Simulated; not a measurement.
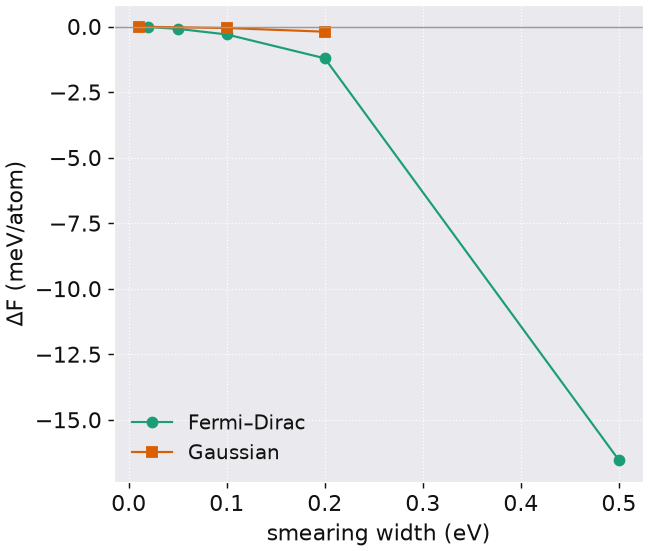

Free energy against smearing width for several smearing schemes.
The run: C (Cmme, 4 atoms in the cell), by DFT LDA, scalar-relativistic, plane waves, PAW; cutoff 420 eV, 18×18×6 k-mesh.
ΔF is counted from the tetrahedron result.

**How far does each scheme shift the free energy at its largest width?**

Fermi–Dirac smearing: −17 meV/atom at 0.5 eV. Gaussian smearing: within 1 meV/atom of zero at 0.2 eV.

Timing: 9 timed runs behind this (LDA single point) took 14 to 21 s of wall time each (median 15 s), on one thread of Intel Xeon at 2.5 GHz (Skylake/Cascade Lake). Shared hosts; development build.
